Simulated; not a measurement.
## Single-point calculation, with input and output: B$_{18}$HBrN$_{18}$ (part 1 of 2)

- system: B$_{18}$HBrN$_{18}$ (slab, 38 atoms in the cell)
- method: DFT PBE+D3(BJ), scalar-relativistic, plane waves, PAW, no spin polarisation

The structure derives from an entry of the Crystallography Open Database. It belongs to a series of runs on one base structure; here: the whole at its places in the relaxed adsorbed structure.

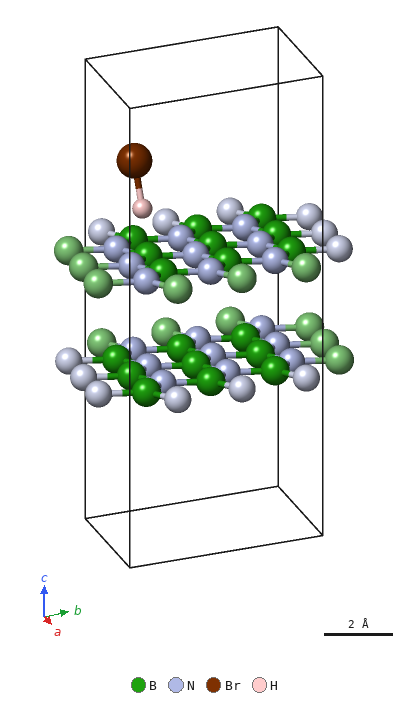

**Figure 1.** The structure (ball-and-stick view of the cell of the calculation, with the vacuum cut short, seen slightly off an axis; neighbours outside the cell are drawn fainter). An atom can appear more than once, as a periodic image. Near neighbours in the periodic cell (some may lie outside the picture): B has 3 N at 1.44 to 1.45 Å; N has 3 B at 1.44 to 1.45 Å; Br has 1 H at 1.44 Å; H has 1 Br at 1.44 Å.

Input
```yaml
crystal:
  lattice:
    - [7.5193142762, 0.0, 0.0]
    - [-3.7596571381, 6.5119171822, 0.0]
    - [0.0, 0.0, 21.3084240696]
  atoms:
    - { symbol: B, position: [0.2222222222, 0.1111111111, 0.37543837] }
    - { symbol: B, position: [0.2222222222, 0.4444444444, 0.37543837] }
    - { symbol: B, position: [0.2222222222, 0.7777777778, 0.37543837] }
    - { symbol: B, position: [0.5555555556, 0.1111111111, 0.37543837] }
    - { symbol: B, position: [0.5555555556, 0.4444444444, 0.37543837] }
    - { symbol: B, position: [0.5555555556, 0.7777777778, 0.37543837] }
    - { symbol: B, position: [0.8888888889, 0.1111111111, 0.37543837] }
    - { symbol: B, position: [0.8888888889, 0.4444444444, 0.37543837] }
    - { symbol: B, position: [0.8888888889, 0.7777777778, 0.37543837] }
    - { symbol: "N", position: [0.1111111111, 0.2222222222, 0.37543837] }
    - { symbol: "N", position: [0.1111111111, 0.5555555556, 0.37543837] }
    - { symbol: "N", position: [0.1111111111, 0.8888888889, 0.37543837] }
    - { symbol: "N", position: [0.4444444444, 0.2222222222, 0.37543837] }
    - { symbol: "N", position: [0.4444444444, 0.5555555556, 0.37543837] }
    - { symbol: "N", position: [0.4444444444, 0.8888888889, 0.37543837] }
    - { symbol: "N", position: [0.7777777778, 0.2222222222, 0.37543837] }
    - { symbol: "N", position: [0.7777777778, 0.5555555556, 0.37543837] }
    - { symbol: "N", position: [0.7777777778, 0.8888888889, 0.37543837] }
    - { symbol: B, position: [0.1117286891, 0.2221390401, 0.5329456675] }
    - { symbol: B, position: [0.1109447853, 0.5551539551, 0.5328622501] }
    - { symbol: B, position: [0.1109405626, 0.8883399504, 0.5328555439] }
    - { symbol: B, position: [0.4443060266, 0.2218318954, 0.5327539002] }
    - { symbol: B, position: [0.4443085789, 0.5550263757, 0.5327474146] }
    - { symbol: B, position: [0.4441846179, 0.8883662394, 0.5327572531] }
    - { symbol: B, position: [0.7771158963, 0.2221727278, 0.5326846877] }
    - { symbol: B, position: [0.777453105, 0.5550044214, 0.5326914668] }
    - { symbol: B, position: [0.7771081608, 0.8874834806, 0.5326505202] }
    - { symbol: "N", position: [0.2220362663, 0.110633306, 0.5328079149] }
    - { symbol: "N", position: [0.2220360463, 0.4439536426, 0.5328127692] }
    - { symbol: "N", position: [0.2220244785, 0.7772878235, 0.5328792046] }
    - { symbol: "N", position: [0.5553435043, 0.1106406387, 0.5324910381] }
    - { symbol: "N", position: [0.5553431293, 0.4439461345, 0.5327146501] }
    - { symbol: "N", position: [0.5553406189, 0.7772503877, 0.5324733179] }
    - { symbol: "N", position: [0.8886621269, 0.1106058398, 0.5339029246] }
    - { symbol: "N", position: [0.8886616847, 0.443964835, 0.532609196] }
    - { symbol: "N", position: [0.8886614561, 0.7772472875, 0.5325833175] }
    - { symbol: Br, position: [0.8096515106, 0.0676425797, 0.7018131307] }
    - { symbol: H, position: [0.8618532314, 0.0962414327, 0.6360072432] }
basis:
  ecutwfc: 420
kpoints:
  mp_grid: { grid: [3, 3, 1] }
hamiltonian:
  xc: pbe
  dispersion: d3bj
scf:
  occupations: { method: gaussian, width: 0.05 }
output:
  forces: true
  eigenvalues: true
  write_density: true
  volumetric_format: npy
efield:
  axis: 3
  dipole_correction: true
  ramp_width: 0.04
```

Machine: 4 threads of Arm Neoverse N1, 24 GiB of memory available, shared host.

Command:
```bash
dft run input.yaml --threads 4 --pin off --max-ram 10240MiB --backend cpu --events-out ev --progress --plain --runs-dir out
```

What the program printed
```
Engine: dft, aarch64-unknown-linux-gnu
Pseudopotentials: kind: paw
Pseudopotential: B, paw, valence charge 3, recommended cutoff 420 eV (normal), B.paw
Pseudopotential: N, paw, valence charge 5, recommended cutoff 420 eV (normal), N.paw
Pseudopotential: Br, paw, valence charge 7, recommended cutoff 420 eV (normal), Br.paw
Pseudopotential: H, paw, valence charge 1, recommended cutoff 420 eV (normal), H.paw
Functional definition: PBE
  parameter kappa = 0.804
  parameter beta = 0.06672455060314922
  exchange = pbe_x(kappa = kappa, mu = beta*pi^2/3)
  correlation = pbe_c(beta = beta)
Crystal: 38 atoms, lattice volume = 1043.370 Å³
Basis set: ecut = 420 eV, 20531 PW (Γ), exchange–correlation on 108×108×288 points (8 copies of the dense FFT grid, shifted against one another)
Bands: 114, of which v1, the nominal top of the filled ones, is band 76 counted from 1 (75 counted from 0)
Symmetry: 1 space group operations
Space group: P1 (ITA 1), of the structure as read, at distance tolerance 1.0e-4 Å
k-points: 5 of 9 (time reversal used)
Non-local potential: B, projectors of the file, l = 0: 2, l = 1: 2, l = 2: 1
Non-local potential: N, projectors of the file, l = 0: 2, l = 1: 2, l = 2: 1
Non-local potential: Br, projectors of the file, l = 0: 2, l = 1: 2, l = 2: 2
Non-local potential: H, projectors of the file, l = 0: 2, l = 1: 1
PAW form: soft (Blöchl's): semilocal exchange-correlation on the pseudo side does not see the compensation charge
PAW one-centre angular grid: B, 110 points (default); XC on 64 Gauss nodes
PAW one-centre angular grid: N, 110 points (default); XC on 64 Gauss nodes
PAW one-centre angular grid: Br, 110 points (default); XC on 64 Gauss nodes
PAW one-centre angular grid: H, 110 points (default); XC on 64 Gauss nodes
Initial density: superposition of atomic densities (neutral atoms: chi_scale 0, normalization atom), corrected by the library's trained network
Initial wavefunctions: pseudopotential atomic-orbital guess
Functional: x = pbe(κ = 0.804, μ = 0.2195149727645171), c = pbe(β = 0.06672455060314922)
SCF iter   1: F=—  HF=-12566.957099 eV  |F-HF|=—  |Δ(HF+E_count)|=         —  Δρ=1.79e-3  dr2=8.31e-2  ethr=1.77e-3  p=0.013 e·Å  D=2.33e-3 V/Å  ΔV_dip=-0.05 eV  dr2_dipole=1.74e-2  V_vac-E_F(+/−)=3.35/3.40 eV  ⟨swp⟩=12.2  Hψ=3977  notcnv=0  defer=75
efield: sawtooth ramp at fractional position 0.0186 (placed from the atoms, in the widest stretch of the axis that holds none; the zero of the levels goes with the place), width 0.0400; the density the first Hamiltonian is built on has a dipole p = 0.013 e·Å; the dipole correction subtracts the counter field D = 2.33e-3 V/Å, which shifts the + side's vacuum level by -0.05 eV against the − side's; the planar-averaged density in the ramp window peaks in size at 1.5e-4 e/Å³
preconditioner: auto → Resta (q_TF=auto, 1.979 Å⁻¹)  ε∞=2.0  [insulator: Δε(μ)=4.486 eV  Ē_g=14.250 eV  σ=0.050 eV  W_gap=1.00  n_scr=138 (ndim 8)  ℏωp=14.2 eV  f_vac=0.624  D(μ)=0.00/eV (n_scr^D=0)  ε∞_Penn≈2.0  vacuum switching on, ρ_ref=1.5e-2 e/Å³]
SCF iter   2: F=—  HF=-12566.941884 eV  |F-HF|=—  |Δ(HF+E_count)|=   1.52e-2  Δρ=9.16e-4  dr2=8.75e-3  ethr=5.47e-5  p=-0.154 e·Å  D=-2.67e-2 V/Å  ΔV_dip=0.57 eV  dr2_dipole=5.76e-4  V_vac-E_F(+/−)=4.05/3.48 eV  ⟨swp⟩=2.2  Hψ=1040  notcnv=0  defer=143
SCF iter   3: F=—  HF=-12566.943936 eV  |F-HF|=—  |Δ(HF+E_count)|=   2.05e-3  Δρ=3.52e-4  dr2=1.42e-3  ethr=5.76e-6  p=-0.194 e·Å  D=-3.36e-2 V/Å  ΔV_dip=0.72 eV  dr2_dipole=1.74e-4  V_vac-E_F(+/−)=4.25/3.54 eV  ⟨swp⟩=2.0  Hψ=748  notcnv=0  defer=143
SCF iter   4: F=—  HF=-12566.945333 eV  |F-HF|=—  |Δ(HF+E_count)|=   1.40e-3  Δρ=1.50e-4  dr2=2.44e-4  ethr=9.33e-7  p=-0.225 e·Å  D=-3.90e-2 V/Å  ΔV_dip=0.83 eV  dr2_dipole=7.64e-7  V_vac-E_F(+/−)=4.39/3.56 eV  ⟨swp⟩=2.4  Hψ=837  notcnv=0  defer=143
SCF iter   5: F=—  HF=-12566.945316 eV  |F-HF|=—  |Δ(HF+E_count)|=   1.73e-5  Δρ=4.25e-5  dr2=1.38e-5  ethr=1.61e-7  p=-0.228 e·Å  D=-3.95e-2 V/Å  ΔV_dip=0.84 eV  dr2_dipole=3.12e-10  V_vac-E_F(+/−)=4.41/3.57 eV  ⟨swp⟩=2.0  Hψ=852  notcnv=0  defer=143
SCF iter   6: F=—  HF=-12566.945218 eV  |F-HF|=—  |Δ(HF+E_count)|=   9.79e-5  Δρ=1.19e-5  dr2=1.22e-6  ethr=9.08e-9  p=-0.228 e·Å  D=-3.96e-2 V/Å  ΔV_dip=0.84 eV  dr2_dipole=6.21e-12  V_vac-E_F(+/−)=4.41/3.57 eV  ⟨swp⟩=3.2  Hψ=935  notcnv=0  defer=153
SCF iter   7: F=-12566.945219 eV  HF=-12566.945219 eV  |F-HF|=1.21e-7  |Δ(HF+E_count)|=   1.11e-6  Δρ=2.64e-6  dr2=5.23e-8  ethr=6.58e-11  p=-0.228 e·Å  D=-3.96e-2 V/Å  ΔV_dip=0.84 eV  dr2_dipole=5.83e-10  V_vac-E_F(+/−)=4.41/3.57 eV  ⟨swp⟩=22.4  Hψ=4637  notcnv=0
SCF 1 converged in 7 iterations: F = -12566.945219 eV  dr2 = 5.23e-8
  greatest PAW one-centre occupation: 0.915 electrons in one spin orbital (limit 2), on the Br atom at site 36 (counted from 0), in its partial waves of l = 0
```

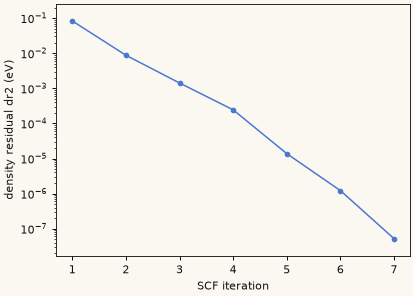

**Figure 2.** Convergence of the self-consistent field: density residual dr2 against the SCF iteration. The residual falls at every step.

```
SCF converged after 7 iterations
Free energy (F): -12566.945219 eV
Harris-Foulkes:  -12566.945219 eV  (|F-HF|=1.21e-7)
Internal energy: -12566.945219 eV  (E = F + TS)
E sigma→0 (E₀):  -12566.945219 eV
Fermi energy:    -0.340987 eV
Dipole field:    D = -0.039580 V/Å  (p = -0.228220 e·Å, saw-weighted, corrected)
Work function:   Φ+ = 4.4096 eV   Φ− = 3.5662 eV
Levels:          The Fermi level and band energies are counted from a zero that moves with the ramp; work functions are not
--- Per-component energies (eV) ---
  E_band       = -1462.324560
  E_kinetic    = 3442.373276
  E_local      = -76610.889486  (includes V_loc(G=0)·N_el)
  E_nonlocal   = 1112.229559
  E_hartree    = 36598.442678
  E_xc         = -1930.531996
  E_vxc        = -2170.590512  (∫ρ·V_xc dr)
  E_paw        = -5969.654596  (= ΣΔE_a)
  E_vpaw       = -423.115636  (= ΣTr[D̂ρ^β])
  E_aug_tail   = 0.000730  (compensation charges beyond the density's cutoff)
  E_efield     = 0.004516  (sawtooth field / dipole correction)
  E_vefield    = -9.208901  (∫n·V_field dr)
  E_ewald      = 30795.080388
  E_disp       = -4.000288  (pairwise vdW)
  E_smearing   = -0.000000  (= −TS)
  E_closure    = 0.000000  (closes the sum)
  Σ components = -12566.945219   (vs F -12566.945219, Δ=0.00e0)
--- Forces (eV/Å), atoms counted from 1 ---
  atom   1  B      0.00817092    -0.00374789     0.02304552
  atom   2  B      0.00086073     0.00892101     0.02305118
  atom   3  B      0.00076853     0.00043936     0.02530876
  atom   4  B     -0.00776290    -0.00443021     0.02438968
  atom   5  B     -0.00013089    -0.00009608     0.02482300
  atom   6  B     -0.00780155    -0.00459009     0.02442958
  atom   7  B     -0.00039693    -0.00013328     0.00717401
  atom   8  B     -0.00072588     0.00840868     0.02358336
  atom   9  B      0.00703750    -0.00491280     0.02362275
  atom  10  N     -0.00548965    -0.00330822    -0.01420667
  atom  11  N      0.00013396    -0.00367917    -0.02447748
  atom  12  N     -0.00301055     0.00177492    -0.02456707
  atom  13  N     -0.00047170    -0.00089831    -0.02578277
  atom  14  N     -0.00090609    -0.00014114    -0.02583377
  atom  15  N      0.00267035     0.00141827    -0.02625771
  atom  16  N      0.00595873    -0.00311854    -0.01578617
  atom  17  N      0.00080500     0.00034896    -0.02582926
  atom  18  N      0.00039934     0.00655570    -0.01577449
  atom  19  B      0.00253941     0.00168998     0.00218250
  atom  20  B      0.00014191    -0.00013851    -0.00021967
  atom  21  B      0.00040177     0.00054821    -0.00061412
  atom  22  B      0.00194579    -0.00044401    -0.00021704
  atom  23  B      0.00010967     0.00148293     0.00012190
  atom  24  B      0.00180386     0.00095703     0.00100069
  atom  25  B     -0.00500802     0.00162433    -0.00365787
  atom  26  B     -0.00067389    -0.00089618     0.00030604
  atom  27  B     -0.00063280    -0.00381085     0.00086435
  atom  28  N     -0.00214399     0.00035881    -0.00007813
  atom  29  N     -0.00031095    -0.00190712    -0.00024276
  atom  30  N     -0.00019753     0.00018318     0.00063648
  atom  31  N      0.00123060     0.00109875    -0.00117196
  atom  32  N      0.00022045     0.00044457    -0.00001888
  atom  33  N      0.00140343     0.00077462    -0.00346874
  atom  34  N     -0.00101488    -0.00113727     0.00449125
  atom  35  N      0.00084172    -0.00132476     0.00079190
  atom  36  N     -0.00125663     0.00152721    -0.00048280
  atom  37  Br     0.00316513     0.00236044    -0.01231393
  atom  38  H     -0.00267988    -0.00220892     0.01124471
  max |Σ_I F_I| component: 6.64e-5 eV/Å
--- Band table (eV; the first three rows and the last of 5) ---
```

Time and hardware: the PBE+D3(BJ) single point behind this (38 atoms in its input) needed 48 s (wall time) on 4 threads of Arm Neoverse N1. The machine was shared, and the program was a development build.
